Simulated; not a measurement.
Run report: TlCl, band-structure calculation

TlCl (Fm-3m, 2 atoms in the cell), computed with DFT, PBE, plane waves, PAW, no spin polarisation.

The structure derives from a Materials Project entry. The geometry comes from this level: r2scan-rvv10 (a point of a series of strains). Figures and captions count atoms from 1; the log counts them from 0 in places.

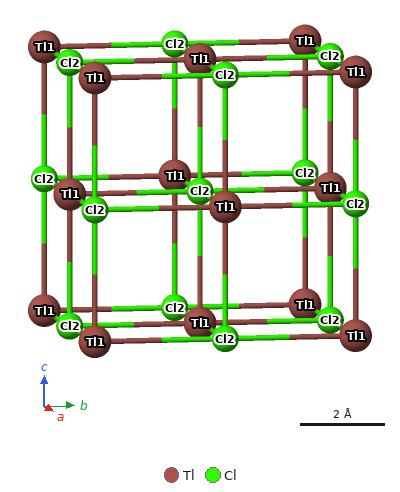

The input geometry (ball-and-stick view of the cell 4 times as large as that of the calculation, set on its symmetry axes, seen slightly off an axis; atoms are numbered from 1 in the order of the input). Near neighbours in the crystal (not all of them lie inside the picture): Tl has 6 Cl at 3.18 Å; Cl has 6 Tl at 3.18 Å.

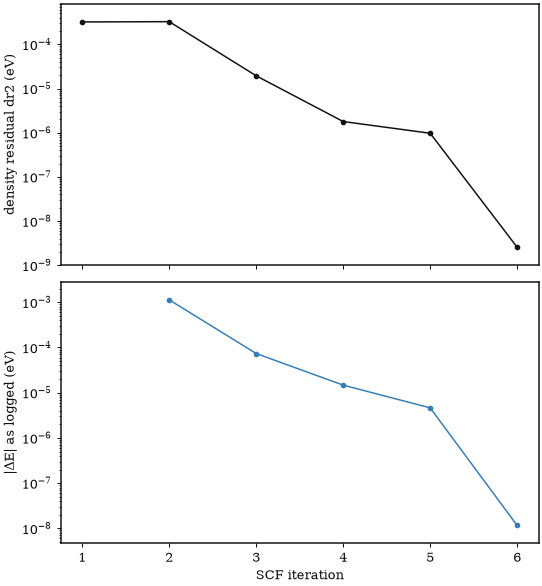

Convergence of the self-consistent field: density residual dr2 and size of the energy change against the SCF iteration. The residual falls almost steadily, with no more than small rises.

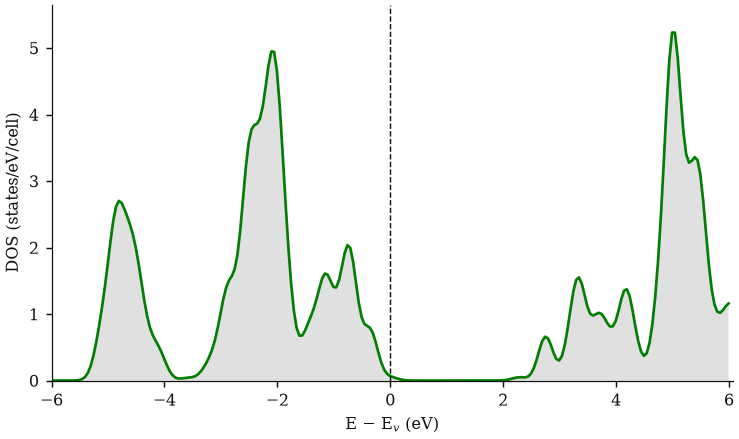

Density of states (the curve is built from the levels of the k mesh with Gaussians 0.3 eV wide, which also blur the band edges), with energies from the valence-band top. There is a gap of 2.28 eV on the k-point mesh. Small ripples come from the finite k-point mesh.

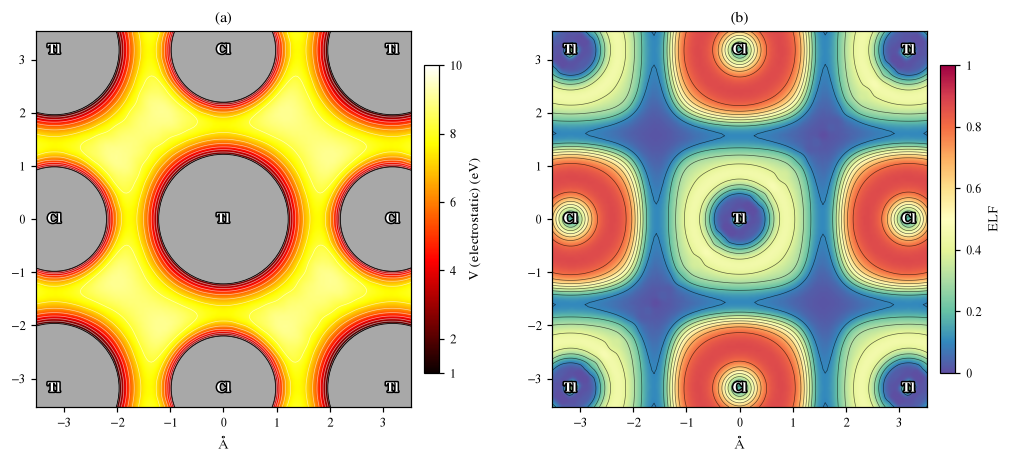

(a) electrostatic potential energy of an electron; (b) electron localisation function on the (001) plane of the conventional cell. Grey discs, where drawn, cover atomic cores. Atoms in the plane: Tl and Cl. Outside the cores the potential energy rises away from the atoms and is highest about 1.6 Å from the nearest atoms; outside the discs it spans about 7 eV, and its zero is arbitrary. The fields are those of the smooth PAW valence density.

These pictures come from the run below.

**The input**
```yaml
crystal:
  lattice:
    - [0.0, 3.1799777739, 3.1799777739]
    - [3.1799777739, 0.0, 3.1799777739]
    - [3.1799777739, 3.1799777739, 0.0]
  atoms:
    - { symbol: Tl, position: [0.0, 0.0, 0.0] }
    - { symbol: Cl, position: [0.5, 0.5, 0.5] }
kpoints:
  mp_grid: { grid: [8, 8, 8] }
  band_path:
    path:
      - [0.0, 0.0, 0.0]
      - [0.5, 0.0, 0.5]
      - [0.625, 0.25, 0.625]
      - [0.375, 0.375, 0.75]
      - [0.5, 0.5, 0.5]
      - [0.5, 0.25, 0.75]
      - [0.0, 0.0, 0.5]
    npoints: 1
hamiltonian:
  xc: pbe
scf:
  occupations: { method: fermi_dirac, width: 0.02 }
  n_extra_bands: 4
output:
  forces: true
  stress: true
  eigenvalues: true
  write_density: true
  write_potential: true
  elf: true
  volumetric_format: npy
```

Command:
```bash
dft run input.yaml --threads 4 --pin off --max-ram 4608MiB --backend cpu --events-out ev --progress --plain --runs-dir out
```

**The program's output**
```
scf.n_extra_bands = 4 over 10 filled bands (N_el = 20.0): the run solves 14 bands
Engine: dft, x86_64-unknown-linux-gnu
Pseudopotentials: kind: paw
Pseudopotential: Tl, paw, valence charge 13, recommended cutoff 420 eV (normal), Tl.paw
Pseudopotential: Cl, paw, valence charge 7, recommended cutoff 420 eV (normal), Cl.paw
Functional definition: PBE
  parameter kappa = 0.804
  parameter beta = 0.06672455060314922
  exchange = pbe_x(kappa = kappa, mu = beta*pi^2/3)
  correlation = pbe_c(beta = beta)
Crystal: 2 atoms, lattice volume = 64.314 Å³
Basis set: ecut = 420 eV, 1243 PW (Γ), exchange–correlation on 64×64×64 points (8 copies of the dense FFT grid, shifted against one another)
Bands: 14, of which v1, the nominal top of the filled ones, is band 10 counted from 1 (9 counted from 0)
Symmetry: 48 space group operations
Space group: Fm-3m (ITA 225), of the structure as read, at distance tolerance 4.0e-5 Å
k-points: 29 of 512
Non-local potential: Tl, projectors of the file, l = 0: 2, l = 1: 2, l = 2: 2, l = 3: 1
Non-local potential: Cl, projectors of the file, l = 0: 2, l = 1: 2, l = 2: 2
PAW form: soft (Blöchl's): semilocal exchange-correlation on the pseudo side does not see the compensation charge
PAW one-centre angular grid: Tl, 590 points (default); XC on 64 Gauss nodes
PAW one-centre angular grid: Cl, 110 points (default); XC on 64 Gauss nodes
Initial density: superposition of atomic densities (neutral atoms: chi_scale 0, normalization atom), corrected by the library's trained network
Initial wavefunctions: pseudopotential atomic-orbital guess
Functional: x = pbe(κ = 0.804, μ = 0.2195149727645171), c = pbe(β = 0.06672455060314922)
SCF iter   1: F=—  HF=-12525.677279 eV  |F-HF|=—  |Δ(HF+E_count)|=         —  Δρ=6.44e-4  dr2=3.21e-4  ethr=1.77e-3  ⟨swp⟩=6.0  Hψ=2206  notcnv=0
preconditioner: auto → none  [insulator: Δε(μ)=2.279 eV  Ē_g=13.145 eV  σ=0.020 eV  W_gap=1.00  n_scr=14 (ndim 8)  ℏωp=20.7 eV  f_vac=0.063  D(μ)=0.00/eV (n_scr^D=0)  ε∞_Penn≈3.5]
SCF iter   2: F=—  HF=-12525.676148 eV  |F-HF|=—  |Δ(HF+E_count)|=   1.13e-3  Δρ=5.42e-4  dr2=3.26e-4  ethr=1.60e-6  ⟨swp⟩=2.8  Hψ=1098  notcnv=0
SCF iter   3: F=—  HF=-12525.676074 eV  |F-HF|=—  |Δ(HF+E_count)|=   7.34e-5  Δρ=2.01e-4  dr2=1.94e-5  ethr=1.60e-6  ⟨swp⟩=2.0  Hψ=708  notcnv=0
SCF iter   4: F=—  HF=-12525.676089 eV  |F-HF|=—  |Δ(HF+E_count)|=   1.47e-5  Δρ=5.78e-5  dr2=1.79e-6  ethr=9.69e-8  ⟨swp⟩=3.0  Hψ=722  notcnv=0
SCF iter   5: F=—  HF=-12525.676094 eV  |F-HF|=—  |Δ(HF+E_count)|=   4.62e-6  Δρ=3.28e-5  dr2=9.73e-7  ethr=8.96e-9  ⟨swp⟩=2.2  Hψ=660  notcnv=0
SCF iter   6: F=-12525.676094 eV  HF=-12525.676094 eV  |F-HF|=1.33e-8  |Δ(HF+E_count)|=   1.16e-8  Δρ=2.15e-6  dr2=2.56e-9  ethr=5.00e-10  ⟨swp⟩=6.0  Hψ=2493  notcnv=0
SCF 1 converged in 6 iterations: F = -12525.676094 eV  dr2 = 2.56e-9
  greatest PAW one-centre occupation: 0.968 electrons in one spin orbital (limit 2), on the Tl atom at site 0 (counted from 0), in its partial waves of l = 2
NSCF: frozen V_eff on 7 k-points
SCF converged after 6 iterations
Free energy (F): -12525.676094 eV
Harris-Foulkes:  -12525.676094 eV  (|F-HF|=1.33e-8)
Internal energy: -12525.676094 eV  (E = F + TS)
E sigma→0 (E₀):  -12525.676094 eV
Fermi energy:    5.331148 eV
--- Per-component energies (eV) ---
  E_band       = -63.081278
  E_kinetic    = 492.636712
  E_local      = -1326.544060  (includes V_loc(G=0)·N_el)
  E_nonlocal   = 346.463704
  E_hartree    = 477.200126
  E_xc         = -338.621612
  E_vxc        = -264.623550  (∫ρ·V_xc dr)
  E_paw        = -10820.799540  (= ΣΔE_a)
  E_vpaw       = -265.415131  (= ΣTr[D̂ρ^β])
  E_aug_tail   = 0.000123  (compensation charges beyond the density's cutoff)
  E_ewald      = -1356.011546
  E_smearing   = -0.000000  (= −TS)
  E_closure    = -0.000000  (closes the sum)
  Σ components = -12525.676094   (vs F -12525.676094, Δ=0.00e0)
--- Forces (eV/Å), atoms counted from 1 ---
  atom   1  Tl    -0.00000000     0.00000000     0.00000000
  atom   2  Cl     0.00000000     0.00000000    -0.00000000
  max |Σ_I F_I| component: 6.64e-30 eV/Å
--- Stress (GPa, compression-positive) ---
        1.771033       0.000000      -0.000000
       -0.000000       1.771033       0.000000
       -0.000000       0.000000       1.771033
  P = ⅓ Tr σ = 1.7710 GPa (17.710 kbar)
--- Band table (eV; the first three rows and the last of 29) ---
  k-point 0: bands = ["-9.8873", "-5.6702", "-5.6702", "-5.6702", "-5.6480", "-5.6480", "0.0966", "2.1494", "2.1494", "2.1494", "11.1765", "11.1765", "11.1765", "13.0068"]
  k-point 1: bands = ["-9.8607", "-5.6703", "-5.6673", "-5.6673", "-5.6513", "-5.6513", "-0.1501", "2.1750", "2.1750", "2.4752", "9.9621", "10.6341", "10.6341", "12.8811"]
  k-point 2: bands = ["-9.7952", "-5.6779", "-5.6779", "-5.6713", "-5.6415", "-5.6415", "-0.5884", "2.2397", "2.2397", "3.1464", "8.3071", "9.7570", "9.7570", "12.8313"]
  k-point 28: bands = ["-9.7074", "-5.6592", "-5.6551", "-5.6551", "-5.6061", "-5.5430", "-0.1071", "1.2644", "1.2644", "3.1724", "8.5430", "9.2183", "9.2183", "13.9667"]
```

**File bands.tsv**
```
# k_distance	band_0	band_1	band_2	band_3	band_4	band_5	band_6	band_7	band_8	band_9	band_10	band_11	band_12	band_13
# fermi_ev = 5.331148
# lock_threshold_ev = 1e-6
# [0, 0, 0] at k_distance = 0.000000
# [0.5, 0, 0.5] at k_distance = 0.987929
# [0.625, 0.25, 0.625] at k_distance = 1.337215
# [0.375, 0.375, 0.75] at k_distance = 1.942195
# [0.5, 0.5, 0.5] at k_distance = 2.547176
# [0.5, 0.25, 0.75] at k_distance = 3.245747
# [0, 0, 0.5] at k_distance = 3.944319
# levels_relative_to = fermi_ev
# free_energy_ev = -12525.676094
# largest_residual_norms_ev = 2.142e-4 2.234e-4 2.343e-4 2.326e-4 2.434e-4 2.721e-4 6.048e-4 1.094e-3 1.307e-3 1.287e-3 1.088e-3 6.289e-4 8.800e-4 1.068e-3
0.000000	-15.218408	-11.001348	-11.001348	-11.001348	-10.979153	-10.979153	-5.234583	-3.181793	-3.181793	-3.181793	5.845383	5.845383	5.845383	7.675649
0.987929	-15.062064	-11.029955	-10.952395	-10.937253	-10.937253	-10.848576	-4.736548	-4.464772	-3.661589	-3.661589	3.869984	5.145802	5.145802	5.230380
1.337215	-15.041930	-11.010752	-10.980969	-10.957269	-10.945774	-10.884987	-5.536883	-4.238195	-3.409422	-2.591315	3.188061	3.824394	4.429149	7.024080
1.942195	-15.041930	-11.010752	-10.980969	-10.957269	-10.945774	-10.884987	-5.536883	-4.238195	-3.409422	-2.591315	3.188061	3.824394	4.429149	7.024080
2.547176	-15.030214	-11.032337	-11.032337	-11.006280	-10.950125	-10.950125	-6.374772	-2.992176	-2.992176	-1.142432	1.142432	3.549020	3.549020	8.325848
3.245747	-15.038575	-10.990300	-10.986295	-10.986295	-10.937242	-10.874165	-5.438297	-4.066753	-4.066753	-2.158727	3.211852	3.887127	3.887127	8.635543
3.944319	-15.030214	-11.032337	-11.032337	-11.006280	-10.950125	-10.950125	-6.374772	-2.992176	-2.992176	-1.142432	1.142432	3.549020	3.549020	8.325848
```

**File v_z.tsv**
```
# z_ang	v_es[eV]	v_tot[eV]
# format = dft-planar-average/11
# xc	pbe
# density_cutoff_ev	1680
# datasets	Tl=:simpson_from_first_knot:soft	Cl=:simpson_from_first_knot:soft
# lattice	0.000000000	3.179977774	3.179977774
# lattice	3.179977774	0.000000000	3.179977774
# lattice	3.179977774	3.179977774	0.000000000
# sites	2
# site	81	0.000000000	0.000000000	0.000000000
# site	17	3.179977774	3.179977774	3.179977774
0.000000	-1.515950e-1	-9.405667e0
0.140536	-4.821210e-2	-9.264999e0
0.281073	2.729833e-1	-8.831030e0
0.421609	8.316285e-1	-8.087063e0
0.562146	1.640872e0	-7.035464e0
0.702682	2.677129e0	-5.731973e0
0.843219	3.851928e0	-4.309772e0
0.983755	4.975393e0	-2.999204e0
1.124292	5.795279e0	-2.073564e0
1.264828	6.079898e0	-1.767070e0
1.405365	5.811428e0	-2.087357e0
1.545901	5.203700e0	-2.800809e0
1.686438	4.474529e0	-3.666325e0
1.826974	3.787149e0	-4.498394e0
1.967511	3.237767e0	-5.177344e0
2.108047	2.883308e0	-5.621806e0
2.248584	2.759873e0	-5.777395e0
2.389120	2.883308e0	-5.621806e0
2.529657	3.237767e0	-5.177344e0
2.670193	3.787149e0	-4.498394e0
2.810730	4.474529e0	-3.666325e0
2.951266	5.203700e0	-2.800809e0
3.091803	5.811428e0	-2.087357e0
3.232339	6.079898e0	-1.767070e0
3.372876	5.795279e0	-2.073564e0
3.513412	4.975393e0	-2.999204e0
3.653949	3.851928e0	-4.309772e0
3.794485	2.677129e0	-5.731973e0
3.935022	1.640872e0	-7.035464e0
4.075558	8.316285e-1	-8.087063e0
4.216095	2.729833e-1	-8.831030e0
4.356631	-4.821210e-2	-9.264999e0
```

**Results in brief**

- outcome: converged
- space group (tolerance 0.01 Å): Fm-3m (225)
- electrons treated: 20
- free energy: −12525.6761 eV
- Fermi energy: 5.331 eV
- gap on the k-point mesh: 2.28 eV
- pressure: 1.77 GPa
- largest force (length of the vector): under 0.001 eV/Å
- hardware: 4 threads of AMD EPYC (Zen 3), 24 GiB of memory available, shared host
- wall time: 0.88 s (CPU time 2.3 s)
- peak memory: 0.39 GiB

Spin–orbit coupling is left out, which matters for Tl.
